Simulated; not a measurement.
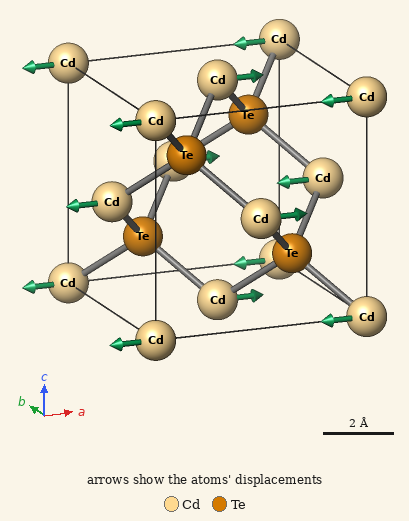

Lattice vibrations of crystalline CdTe, space group F-43m (No. 216), at the zone centre of a doubled cell. The levels lie at 35 (×2), 120, 122, 130 (×3), 135 (×2) cm⁻¹. One mode is drawn. The green arrows give the relative displacements of the atoms. Style: ball-and-stick. Shown: the conventional cell (2 times the calculation's cell), slightly off an axis. Lengths and directions refer to the drawn axes.

Theory: DFT PBE, scalar-relativistic, plane waves, PAW. Settings: plane-wave cutoff 420 eV; k-point mesh 8 × 8 × 6; occupations gaussian; smearing width 0.05 eV; no spin polarisation.

Frequencies are those without the non-analytic (LO–TO) term.

**To which level does it belong?**

The level at 122 cm⁻¹. This is a non-degenerate mode, level 3 of 5, counted from below (the three translations aside). The Te atoms stay at rest; all motion is along a; atoms of one kind move against one another, with no net shift of their sublattice. It changes sign from one half of the doubled cell to the other: it belongs to the zone boundary, q = (0, 1/2, 1/2) in the reciprocal vectors of the undoubled cell.

The PBE phonon run behind this took 2.1 min (wall time) on 2 threads of Arm Neoverse V2, with a peak memory of 1.1 GiB. The command was `dft run input.yaml --threads 2 --pin off --max-ram 5120MiB --backend cpu --events-out ev --progress --plain --runs-dir out`. The host was shared, so the time is rough. The program was a development build.
